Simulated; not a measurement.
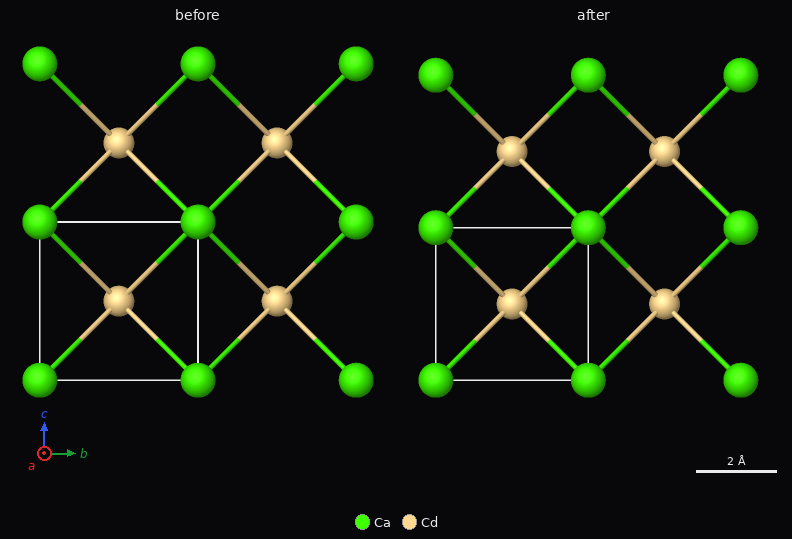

The structure of a crystal of CaCd (a generated structure, set up in Pm-3m) before (left) and after (right) a relaxation, at one scale.

The picture is a ball-and-stick view of the cell of the calculation, repeated 1 × 2 × 2 with one cell outlined, seen along the a axis.

Case: Mg → Cd on all its sites, cell and atoms relaxed.

The calculation used an electronic-structure code, DFT PBE, scalar-relativistic, plane waves, PAW. (plane-wave cutoff 420 eV; k-point mesh 10 × 10 × 10; occupations gaussian; smearing width 0.1 eV; no spin polarisation; cell and atoms relaxed; force threshold 0.01 eV/Å; at most 60 steps)

Summarise the run.

The atoms keep their places relative to the cell (all moves are under 0.005 Å). The volume changes by −10.4 %, with a = b = c 3.992 → 3.848 Å (−3.6 %). Near-neighbour distances that change, for instance: Ca–Cd 3.457 → 3.333 Å. The space group stays Pm-3m (No. 221). Over 3 accepted moves (4 points after the start) the energy falls by 30.9 meV per atom. All forces vanish by symmetry, so only the cell relaxes. The pressure goes from −2.69 to −0.03 GPa. The SCF was repeated once at an unchanged geometry on a basis and grid sized afresh for the cell, which shifted the energy by 0.6 meV per atom at most. The run took of the order of 21 core-seconds on a shared host.
